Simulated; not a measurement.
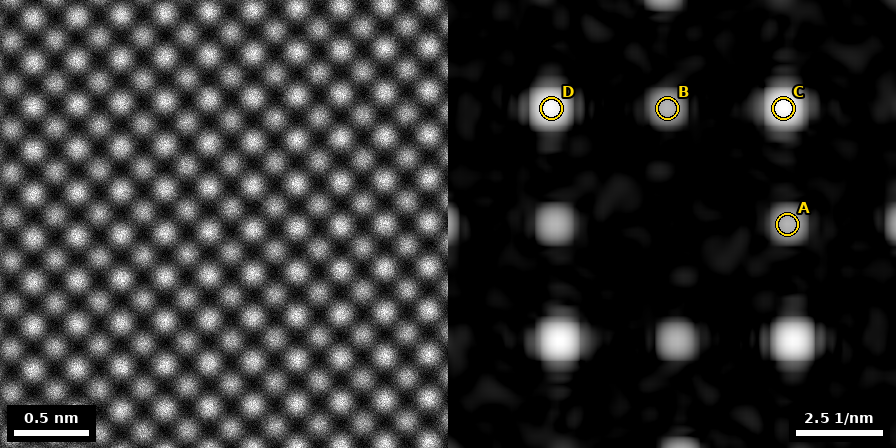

HAADF-like image of Th$_{2}$Si$_{3}$Rh (Imm2, No. 44) along [001]. Simulation: incoherent imaging, intensity Z^1.6 per atom, probe width 1.30 Å, thin sample. Shot noise was added. Model: the geometry relaxed at fixed volume with DFT PBE, scalar-relativistic, plane waves, PAW.

The right panel is the modulus of the image's Fourier transform on a logarithmic scale.

a = 4.081 Å, b = 4.246 Å, c = 14.270 Å, α = 90.00°, β = 90.00°, γ = 90.00°

Question: Index the marked spots and give their plane spacings (the zone axis points at the viewer; indices equivalent by symmetry, or all signs reversed, are as good).

Answer: A: (110), d = 2.94 Å; B: (-1 1 0), d = 2.94 Å; C: (020), d = 2.12 Å; D: (-2 0 0), d = 2.04 Å. A and B enclose 92°, and every spot obeys the zone law hu + kv + lw = 0 for [001].

Time and hardware: the PBE fixed-volume relaxation behind this (6 atoms in its input) took 13 s (wall time) on 8 threads of Arm Neoverse V1. The host was shared, and the program was a development build.
